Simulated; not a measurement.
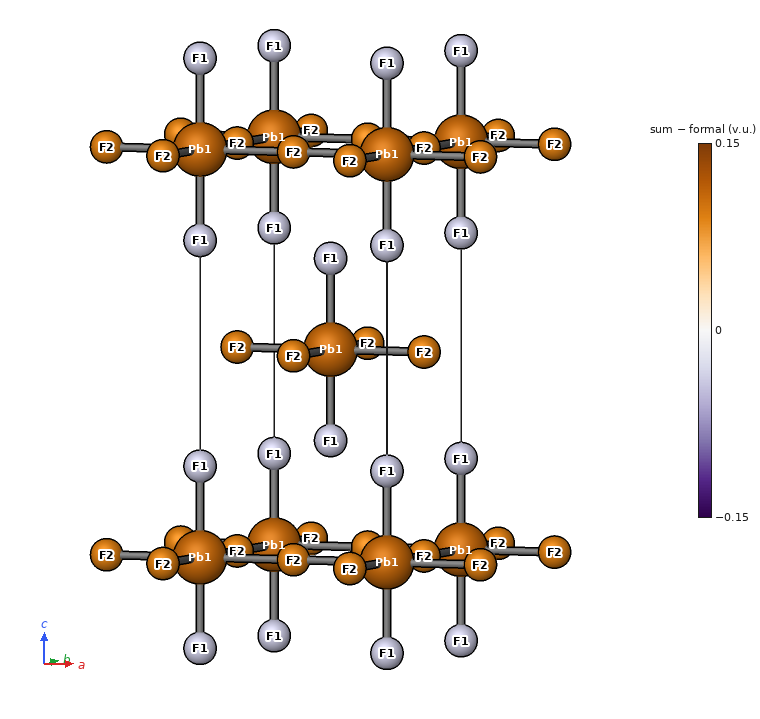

Atoms of PbF$_{4}$ in space group I4/mmm coloured by their computed bond-valence sum less the size of their formal valence (view from a free direction).

Bond valence s = exp((R0 − d)/b), R0 fitted to published crystal structures with b = 0.37 Å; R0 in Å: Pb4+–F 1.965.

Origin of the cell: the geometry relaxed with DFT PBE, scalar-relativistic, plane waves, PAW.

```
Pb F
1.0
     4.37844    0.00000    0.00000
     0.00000    4.37844    0.00000
     0.00000    0.00000    8.90238
Pb F
2 8
Direct
  0.00000 0.00000 0.00000
  0.50000 0.50000 0.50000
  0.00000 0.00000 0.22330
  0.50000 0.50000 0.27670
  0.00000 0.50000 0.00000
  0.50000 0.00000 0.00000
  0.50000 0.50000 0.72330
  0.00000 0.00000 0.77670
  0.50000 0.00000 0.50000
  0.00000 0.50000 0.50000
```

Site labels: Pb1 at 0.000, 0.000, 0.000; F1 at 0.000, 0.000, 0.223; F2 at 0.000, 0.500, 0.000.

Give the sums of all sites.

```json
{"site": "Pb1", "x, y, z": "0.000, 0.000, 0.000", "formal valence": "+4", "bond-valence sum": "4.11", "difference": "0.11"}
{"site": "F1", "x, y, z": "0.000, 0.000, 0.223", "formal valence": "−1", "bond-valence sum": "0.96", "difference": "-0.04"}
{"site": "F2", "x, y, z": "0.000, 0.500, 0.000", "formal valence": "−1", "bond-valence sum": "1.09", "difference": "0.09"}
```

Is the structure strained by this measure?

The global instability index (root mean square of the differences over all atoms) is 0.08 v.u.: little strain. Cells relaxed with PBE tend to have slightly long bonds, which lowers the sums.

Timing: a run of the PBE cell relaxation behind this (5 atoms in its input) took 3.5 min (wall time) on one thread (processor not recorded). The program was a development build.
